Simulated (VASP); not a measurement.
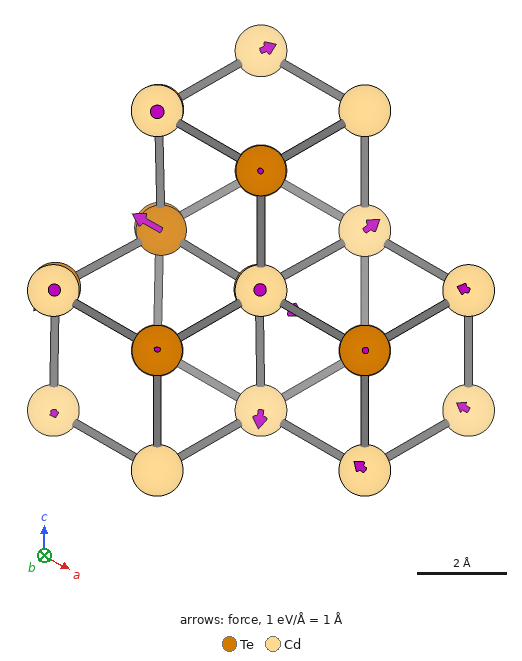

Starting geometry of a defect cell of composition Cd₁₅Te₁₇ with the computed forces as purple arrows. The picture is a ball-and-stick view of the atoms within 5.8 Å of the atom that moves most (axes of the cell of the calculation), seen along the b axis.

The run lets the atoms move in a fixed cell.

Level of theory: Kohn-Sham DFT of a periodic cell, PBE, VASP PAW PBE potentials, recommended (VASP 6.6.1).

The input:
```
SYSTEM = Cd15Te17
ALGO = Normal
EDIFF = 1E-6
EDIFFG = -0.025
ENCUT = 450
GGA = PE
IBRION = 2
ICORELEVEL = 1
ISIF = 2
ISMEAR = 0
ISYM = 0
LASPH = .True.
LCHARG = .False.
LREAL = Auto
LUSENCCL = .False.
LWAVE = .False.
NELECT = 280.0
NELM = 80
NSW = 70
PREC = Normal
SIGMA = 0.01
```

Launched with:
```bash
cat potpaw_PBE.64/Te/POTCAR potpaw_PBE.64/Cd/POTCAR > POTCAR
mpirun -np 1 vasp_std > vasp.out
```

**Is this structure relaxed? If not, where do the atoms go?**

It isn't relaxed: the largest force vector, on a Te atom, is 1.29 eV/Å. The atoms end up moving mostly along the starting forces (cosine between the two patterns 0.90). The energy falls by 0.502 eV per cell of the calculation in 56 geometry steps. Largest force component: 0.83 eV/Å at the start, 0.02 eV/Å at the end. The largest move is that of a Te atom, 0.19 Å roughly along +a. Largest moves by element: Te 0.19 Å, Cd 0.12 Å. The lattice vectors keep their values. Some distances before and after: Te–Te 2.736 → 2.986 Å, Cd–Te 2.776 → 2.934 Å, Cd–Te 2.841 → 2.935 Å, Te–Te 2.878 → 2.964 Å. Bond angles that change, for instance: Te–Cd–Te 110.7° → 105.1°, Te–Cd–Te 110.4° → 105.3°, Te–Te–Cd 111.8° → 107.0°. It ran on 1 × NVIDIA H100 80GB with 1 thread of AMD EPYC 7R13 Processor (Zen 3) (shared host).

Timing: the PBE relaxation behind this (32 atoms in its input) took 88 min of wall time on one NVIDIA H100 GPU, with one MPI rank of AMD EPYC 7R13 (Zen 3). The machine and GPU were shared with other jobs.
